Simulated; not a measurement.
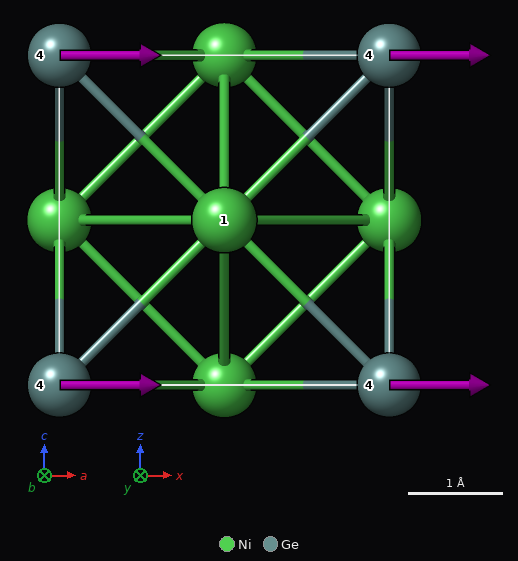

A scan of a crystal of Ni₃Ge (Pm-3m): Ge4 (one in each cell of 4 atoms) is moved along Cartesian [1 0 0], all else fixed. The picture shows the reference cell. The purple arrows give the direction of positive displacement. The picture is a ball-and-stick view of the cell of the calculation, seen along the b axis.

The calculation used an electronic-structure code, DFT PBEsol, scalar-relativistic, plane waves, PAW. Settings: plane-wave cutoff 420 eV; k-point mesh 14 × 14 × 14; occupations gaussian; smearing width 0.15 eV; no spin polarisation. Energies (free energies at the smearing named) are counted from the relaxed crystal.

```
CELL_PARAMETERS angstrom
3.52491 0.00000 0.00000
0.00000 3.52491 0.00000
0.00000 0.00000 3.52491
ATOMIC_POSITIONS crystal
Ni 0.50000 0.00000 0.50000
Ni 0.00000 0.50000 0.50000
Ni 0.50000 0.50000 0.00000
Ge 0.00000 0.00000 0.00000
```

Predict the energy profile (the displacement: −0.10, −0.06, −0.02, 0.00, 0.04, 0.08 Å).

Answer.
```tsv
displacement (Å)	E − E(ref) (meV/cell)
−0.10	34.5
−0.06	12.3
−0.02	1.4
0.00	0.0
0.04	5.5
0.08	22.0
```

Of the computed points the lowest is at the displacement 0.00 Å, 0.0 meV/cell. The end points stand at 34.5 meV/cell (−0.10 Å) and 22.0 meV/cell (0.08 Å). A fit over the points gives a curvature at zero of about 6.9 eV/Å². At the highest point the shortest interatomic distance is 2.42 Å, against 2.49 Å in the reference. The distortion takes the space group from Pm-3m to P4mm.

The computed profile:

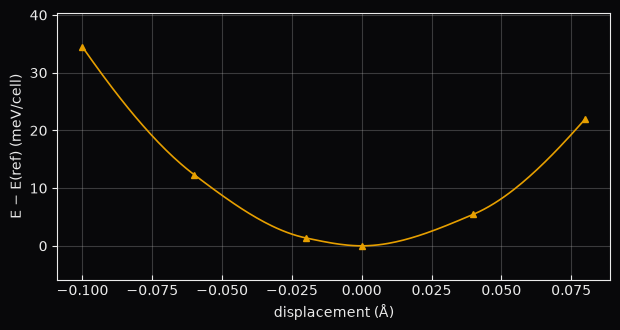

Time and hardware: 6 of the runs behind this (PBEsol single point; inputs of 4 atoms) needed 12 to 62 s of wall time each (median 51 s), on one thread of virtual AMD Turin (Zen 5). Launch command: `dft run input.yaml --threads 1 --pin off --max-ram 2560MiB --backend cpu --events-out ev --progress --plain --runs-dir out`. The hosts were shared with other jobs. The program was a development build.
